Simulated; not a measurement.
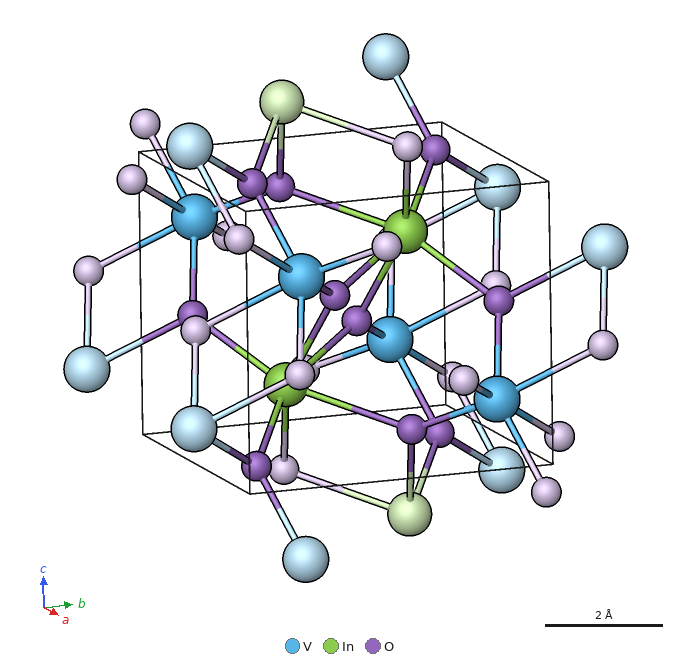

This ball-and-stick model is shown slightly off an axis. The edges of the conventional unit cell are marked. Neighbours across the faces are drawn wherever a bond reaches them, in fainter colours.

VInO4, space group P2/c (No. 13), a = 4.737 Å, b = 5.631 Å, c = 4.942 Å, α = 90.00°, β = 92.15°, γ = 90.00°. It goes back to a structure listed in the Materials Project. Earlier steps of the study may have refined or changed the cell and positions. A calculation with the program used it as input.

This one geometry was computed with an electronic-structure code (DFT, plane waves, PAW) at six levels of theory: LDA, PBE, dielectric-dependent PBE0 (fraction 1/eps_inf of PBE), r2SCANh, PBE0 and HSE06. It was relaxed beforehand with r2SCAN.

### Which level gives the highest pressure at this volume, and what does that say about its equilibrium volume?

Highest: PBE (6.6 GPa), which points to the largest equilibrium volume. Lowest, with the smallest volume: LDA (-6.5 GPa). Levels within 0.5 GPa of each other can't be told apart.

### How does the band gap change with the level of theory?

LDA: a gap of 1.61 eV, direct; PBE: a gap of 1.68 eV, direct; r2SCANh: a gap of 2.77 eV, direct; dielectric-dependent PBE0 (fraction 1/eps_inf of PBE): a gap of 2.88 eV, direct; HSE06: a gap of 3.04 eV, direct; PBE0: a gap of 3.78 eV, direct.

### Collect the results in a table.

| level | cutoff (eV) | k-mesh of the run's cell | gap (eV) | pressure (GPa) |
| --- | --- | --- | --- | --- |
| LDA | 420 | 6×4×6 | 1.61 | -6.5 |
| PBE | 420 | 6×4×6 | 1.68 | 6.6 |
| dielectric-dependent PBE0 (fraction 1/eps_inf of PBE) | 420 | 4×4×4 | 2.88 | 0.8 |
| r2SCANh | 500 | 4×4×4 | 2.77 | -2.8 |
| PBE0 | 420 | 4×4×4 | 3.78 | -3.1 |
| HSE06 | 420 | 4×4×4 | 3.04 | -2.9 |

Gaps are taken on the k-mesh or band path of each run.

Cost: 6 timed runs behind this (inputs of 12 atoms) took 4.5 s to 2.4 min of wall time each (median 1.9 min), on 4 threads of Intel Xeon 6975P-C (Granite Rapids). For example: LDA single point, 4.5 s; PBE band structure, 6.8 s; PBE0 single point, 1.9 min; HSE06 single point, 1.9 min; r2SCANh single point, 2.4 min. Launch command: `dft run input.yaml --threads 4 --pin off --max-ram 7372MiB --backend cpu --events-out ev --progress --plain --runs-dir out`. Each time covers all that its run computed. The hosts were shared, and the program was a development build.
